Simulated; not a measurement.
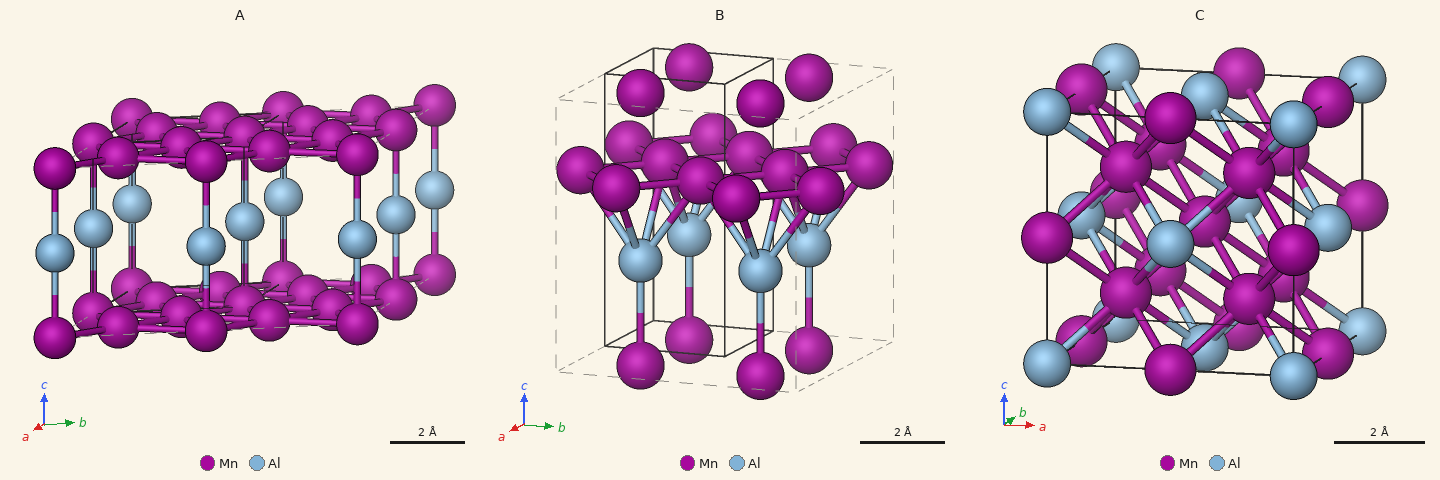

Three structures of Mn3Al, each relaxed to rest (conventional cells in solid outline, small ones repeated, each panel with its own scale). Method: DFT PBE, scalar-relativistic, plane waves, PAW, with collinear spins.

Question: Give the type and space group of each panel.

Answer: A: 4 atoms a cell on a primitive hexagonal lattice, P6/mmm; B: 4 atoms a cell on a primitive tetragonal lattice, P4mm; C: D0₃ (BiF₃ or Fe₃Al type), Fm-3m.

Question: Rank them by energy, lowest first.

Answer: C, then B (+716 meV/atom) and A (+842 meV/atom), energies at zero smearing.

Question: Collect the results in a table.

Answer:
| panel | structure | E − E(lowest) (meV/atom) | volume (Å³/atom) | gap (eV) |
| --- | --- | --- | --- | --- |
| C | Fm-3m | 0 | 11.6 | metal |
| B | P4mm | 716 | 16.3 | metal |
| A | P6/mmm | 842 | 18.6 | metal |

Some of these may be structure types tried for this composition rather than known phases, and the most stable form need not be among them. Gaps are taken on the k-mesh or band path of each run.

Run times: 3 timed runs behind this (PBE cell relaxation; inputs of 4 atoms) needed 34 s to 3.1 min of wall time each, on 1 to 4 threads of various Arm Neoverse and Intel Xeon processors. The hosts were shared, so the times are rough. The program was a development build.
